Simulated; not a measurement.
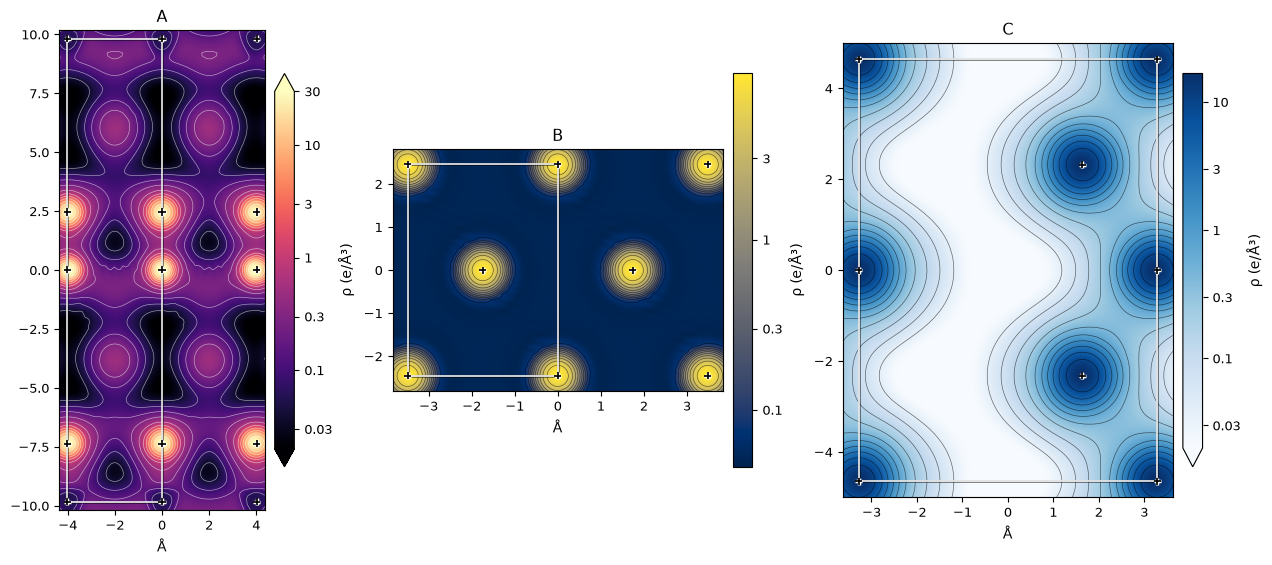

The valence electron density of 3 systems, each on a plane through atoms (crosses mark nuclei in the plane).

Computed with DFT r2SCAN, scalar-relativistic, plane waves, PAW.

System 1: Li, the (011̄) plane of the conventional cell. Space group I4/mmm; computed without spin polarisation.

```xyz
2
Lattice="3.4848 0.0000 0.0000 0.0000 3.4848 0.0000 0.0000 0.0000 3.4594" Properties=species:S:1:pos:R:3 pbc="T T T"
Li    0.0000    0.0000    0.0000
Li    1.7424    1.7424    1.7297
```

System 2: AlGaAs$_{2}$, the (010) plane of the conventional cell. Space group R3m; a cell that goes back to a database of computed crystals (as listed there, or changed since), not necessarily the ambient phase.

```
Al Ga As
1.0
     4.01181    0.00000    0.00000
    -2.00591    3.47433    0.00000
     0.00000    0.00000   19.65075
Al Ga As
3 3 6
Direct
  0.66667 0.33333 0.33303
  0.33333 0.66667 0.66637
  0.00000 0.00000 0.99970
  0.33333 0.66667 0.16688
  0.00000 0.00000 0.50021
  0.66667 0.33333 0.83354
  0.00000 0.00000 0.12486
  0.66667 0.33333 0.45820
  0.33333 0.66667 0.79153
  0.33333 0.66667 0.29190
  0.00000 0.00000 0.62523
  0.66667 0.33333 0.95856
```

System 3: Sn, the (110) plane of the conventional cell. Space group Fd-3m; a cell that goes back to a database of computed crystals (as listed there, or changed since), not necessarily the ambient phase.

```
Sn
1.0
     6.56453    0.00000    0.00000
     0.00000    6.56453    0.00000
     0.00000    0.00000    6.56453
Sn
8
Direct
  0.50000 0.00000 0.00000
  0.00000 0.50000 0.00000
  0.00000 0.00000 0.50000
  0.50000 0.50000 0.50000
  0.75000 0.25000 0.25000
  0.25000 0.75000 0.25000
  0.25000 0.25000 0.75000
  0.75000 0.75000 0.75000
```

Q: Which map belongs to which system?

A: Panel A is system 2, AlGaAs$_{2}$: the plane holds Al, Ga and As. Al–As (2.46 Å): ρ is about 0.49 e/Å³ halfway. Panel B is system 1, Li: the plane holds Li. Li–Li (3.01 Å): the density is about 0.05 e/Å³ at the midpoint. Panel C is system 3, Sn: the plane holds Sn. Sn–Sn (2.84 Å): ρ is about 0.36 e/Å³ halfway.

Run times: 3 timed runs behind this (r2SCAN cell relaxation) took 38 s to 2.3 min of wall time each, on one thread of Arm Neoverse V2 or Intel Xeon 6975P-C (Granite Rapids). Launch command: `dft run input.yaml --threads 1 --pin off --max-ram 2560MiB --backend cpu --events-out ev --progress --plain --runs-dir out`. The hosts were shared, so the times are rough. The program was a development build.
